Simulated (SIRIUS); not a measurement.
W2C

The calculation's input:

```
{
  "control": {
    "processing_unit": "cpu",
    "std_evp_solver_name": "lapack",
    "gen_evp_solver_name": "lapack",
    "verbosity": 2,
    "print_forces": true,
    "ortho_rf": true,
    "use_second_variation": true,
    "rmt_max": 3.0,
    "num_bands_to_print": 24,
    "save_wf": true
  },
  "parameters": {
    "electronic_structure_method": "full_potential_lapwlo",
    "xc_functionals": ["XC_GGA_X_PBE", "XC_GGA_C_PBE"],
    "core_relativity": "dirac",
    "valence_relativity": "iora",
    "num_fv_states": 42,
    "smearing": "fermi_dirac",
    "smearing_width": 0.0018374661,
    "pw_cutoff": 24,
    "gk_cutoff": 4.66,
    "lmax_apw": 13,
    "lmax_rho": 8,
    "lmax_pot": 8,
    "num_mag_dims": 0,
    "auto_rmt": 0,
    "ngridk": [10, 10, 6],
    "shiftk": [0, 0, 0],
    "num_dft_iter": 80,
    "energy_tol": 1e-07,
    "density_tol": 1e-05,
    "use_symmetry": true
  },
  "settings": {"tol_ne": 1e-10},
  "iterative_solver": {"type": "exact"},
  "mixer": {"type": "anderson", "beta": 0.5, "max_history": 8},
  "unit_cell": {
    "lattice_vectors": [[5.8015454535, 0.0, 0.0], [-2.9007727267, 5.0242857438, 0.0], [0.0, 0.0, 8.8409476138]],
    "atom_types": ["C", "W"],
    "atom_files": {"C": "C.json", "W": "W.json"},
    "atoms": {
      "C": [[0.0, 0.0, 0.0]],
      "W": [[0.6666666667, 0.3333333333, 0.253669], [0.3333333333, 0.6666666667, 0.746331]]
    }
  }
}
```

Run with:

```sh
OMP_NUM_THREADS=1 sirius.scf --input=sirius_start.json --output=start.json
OMP_NUM_THREADS=1 sirius.scf --input=sirius.json --output=output.json --task=1
```

Below, planes, directions and counts refer to the conventional cell (a = 3.07 Å, b = 3.07 Å, c = 4.68 Å, α = 90.00°, β = 90.00°, γ = 120.00°).

Space group P-3m1; a structure from a database of computed crystals, not necessarily the ambient phase.

Theory: Kohn-Sham DFT of a periodic cell, PBE, all-electron FP-LAPW in SIRIUS 7.12.0.

**Predict the electron density between the atoms.**

W–C (2.13 Å): ρ at the midpoint is about 0.75 e/Å³.
W–W (2.91 Å): ρ is about 0.34 e/Å³ halfway.
W–W (2.96 Å): the density is about 0.33 e/Å³ at the midpoint.

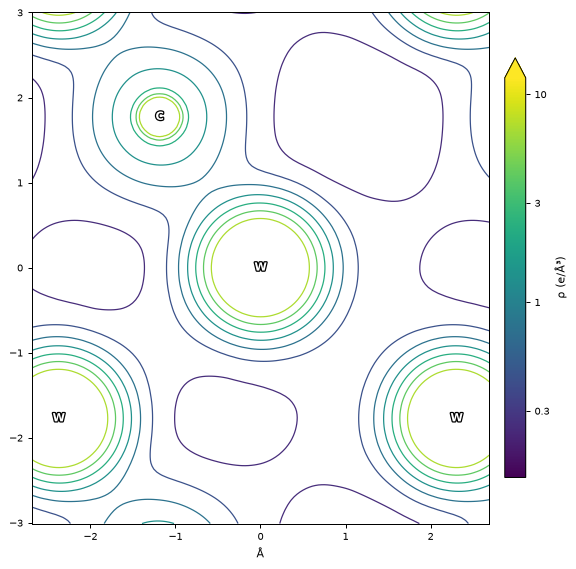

Computed electron density on the (110) plane of the conventional cell. 

The calculation treats all electrons.

Timing: a run of the PBE single point behind this (3 atoms in its input) needed 3 min of wall time on one thread of AMD EPYC 9R45 (Zen 5). The host was shared with other jobs.
